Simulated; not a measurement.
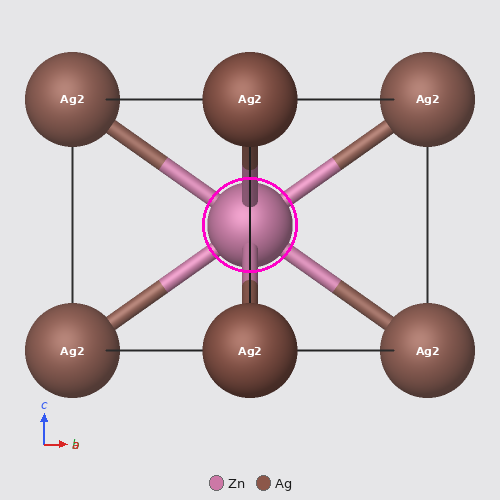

The system is ZnAg (Pm-3m, No. 221; 2 atoms in the cell); the picture shows the reference structure. 
- Atom Zn1 is moved over a plane while all other atoms and the cell stay fixed (its periodic images move with it) (x, y and z along the cube axes).
- Coordinates scanned: (1) shift of Zn1 along the Cartesian direction [1 1 0]; (2) shift of Zn1 along z.
- The scan uses a 5 × 5 grid; 9 points were computed and 16 follow by symmetry.
- Points are written as (first, second).
- Energies: meV per cell, counted from the lowest grid point.
- The reference cell is the one listed in the database, not relaxed at this level.
- These are results of DFT r2SCAN, scalar-relativistic, plane waves, PAW, not measurements. Settings: cutoff 500 eV, k-mesh 16×16×16, gaussian smearing 0.15 eV, no spin polarisation.

Its coordinates:

```xyz
2
Lattice="3.1560 0.0000 0.0000 0.0000 3.1560 0.0000 0.0000 0.0000 3.1560" Properties=species:S:1:pos:R:3 pbc="T T T"
Zn    1.5780    1.5780    1.5780
Ag    0.0000    0.0000    0.0000
```

Range: shift of Zn1 along the Cartesian direction [1 1 0] from −0.30 to 0.30 Å; shift of Zn1 along z from −0.30 to 0.30 Å.

Predict the map.

Answer. The lowest grid point is at (0.00 Å, 0.00 Å). No other kind of well shows on this grid. The highest grid point, (−0.30 Å, −0.30 Å), lies 385 meV above the lowest. Near the minimum the well is nearly round, with a curvature of about 3.3 eV/Å².

| second ↓, first → | −0.30 | −0.15 | 0.00 | 0.15 | 0.30 |
| --- | --- | --- | --- | --- | --- |
| 0.30 | 385 | 204 | 149 | 204 | 385 |
| 0.15 | 220 | 80 | 37 | 80 | 220 |
| 0.00 | 165 | 38 | 0 | 38 | 165 |
| −0.15 | 220 | 80 | 37 | 80 | 220 |
| −0.30 | 385 | 204 | 149 | 204 | 385 |

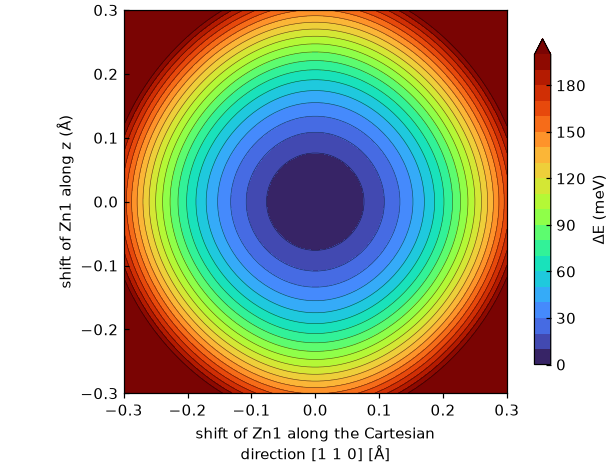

The picture shows filled contours, one colour for all values above the top of the scale. Between grid points the surface is interpolated.
